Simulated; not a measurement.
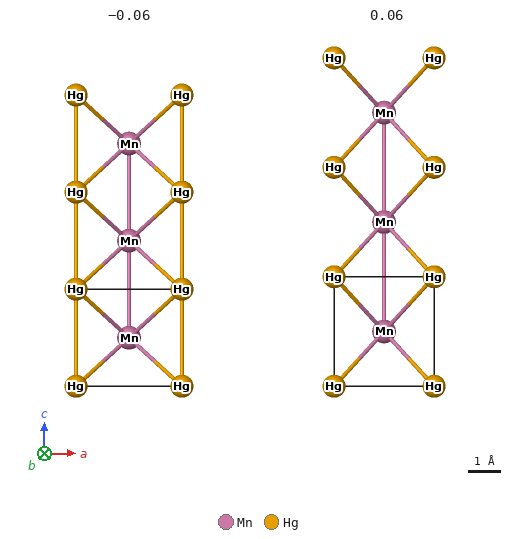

Solid MnHg (set up in P4/mmm), under uniaxial strain along c (a, b relaxed, atoms fixed by symmetry), with energies (extrapolated to zero smearing) counted from the relaxed crystal, which is the row at zero. The picture shows the first and the last member. Style: ball-and-stick. Shown: the cell of the calculation, repeated 1 × 1 × 3 with one cell outlined, along the b axis.

Computed with an electronic-structure code: DFT PBE, scalar-relativistic, plane waves, PAW. Set-up: plane-wave cutoff 420 eV; k-point mesh 12 × 12 × 12; occupations gaussian; smearing width 0.1 eV; collinear spin; force threshold 0.008 eV/Å.

```
strain  energy (meV/atom)  a (Å)  c (Å)
 −0.06               5.67  3.413  3.129
 −0.04               2.55  3.382  3.195
 −0.02               0.90  3.351  3.262
   0.0               0.00  3.322  3.328
  0.02               1.12  3.294  3.395
  0.04                  ?      ?      ?
  0.06               3.91  3.225  3.528
```

**One row is withheld. What does the calculation give there?**

A parabola through three neighbouring rows (0.0, 0.02, 0.06) gives, with Lagrange weights, (−0.3333)(0.00) + (1.0000)(1.12) + (0.3333)(3.91) = 2.42 meV/atom. The calculation gives 2.96 meV/atom (a = 3.259 Å, c = 3.461 Å). The estimate is 0.54 meV/atom too low. From the first member to the last: Hg–Hg 3.129 → 3.528 Å, Mn–Mn 3.129 → 3.528 Å, Mn–Mn 3.413 → 3.225 Å.

The whole series:

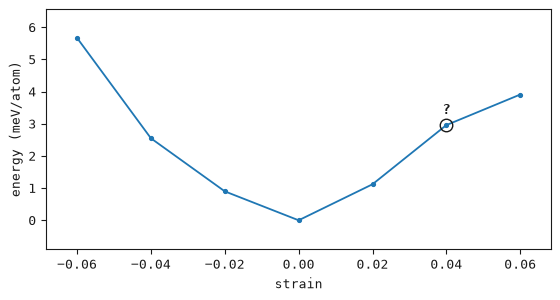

The cells carry a magnetic moment (3.9 to 3.9 μB per cell in all, first to last member); only the order that this cell allows was tried.

Wall time of the runs with 2 atoms in the input, where recorded: PBE single point, 23 s; PBE cell relaxation (6 runs), 40 to 59 s each. They ran on one thread (processor not recorded). This isn't a like-for-like benchmark. The program was a development build.
